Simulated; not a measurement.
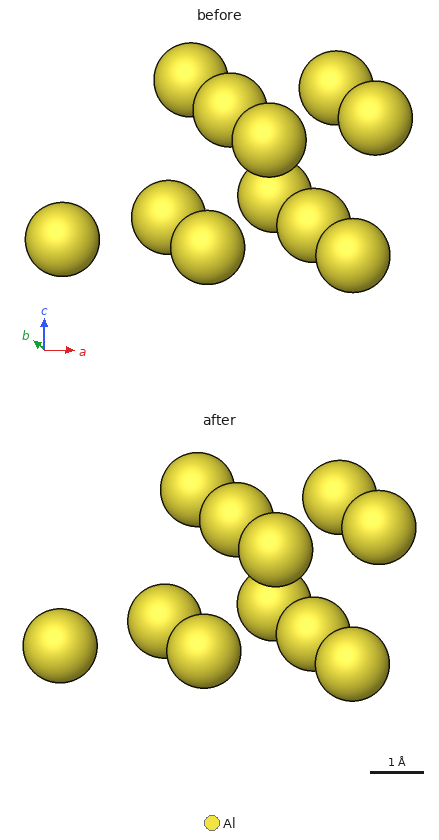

The structure of a slab of composition Al (cut from the Fm-3m phase) before (top) and after (bottom) a constrained relaxation, at one scale.

Style: spheres-only. Shown: the atoms within 4.2 Å of the atom that moves most (axes of the 1 × 3 repeat of the cell, outlined in the plane, without the vacuum (origin shifted)), slightly off an axis.

Case: stripe over 2 of 6 cells, two steps. 12 atoms are held fixed.

Theory: DFT PBEsol, scalar-relativistic, plane waves, PAW. (plane-wave cutoff 420 eV; k-point mesh 2 × 12 × 1; occupations gaussian; smearing width 0.1 eV; no spin polarisation; dipole correction; atoms relaxed in a fixed cell; force threshold 0.02 eV/Å; at most 45 steps)

Summarise the run.

Answer. Over 2 accepted moves (3 points after the start) the energy falls by 59.0 meV per cell of the calculation. Largest force component: 0.32 eV/Å at the start, 0.015 eV/Å at the end. 1 step only repeated the SCF at the same geometry. The largest move is that of an Al atom, 0.16 Å at 53° to the normal (−c side). The cell doesn't change. Near-neighbour distances that change, for instance: Al–Al 2.839 → 2.738 Å, Al–Al 2.839 → 2.896 Å, Al–Al 2.839 → 2.789 Å, Al–Al 2.839 → 2.813 Å. Cost: 89 s on 4 threads of Arm Neoverse V2 (shared host), peak memory 1.7 GiB.
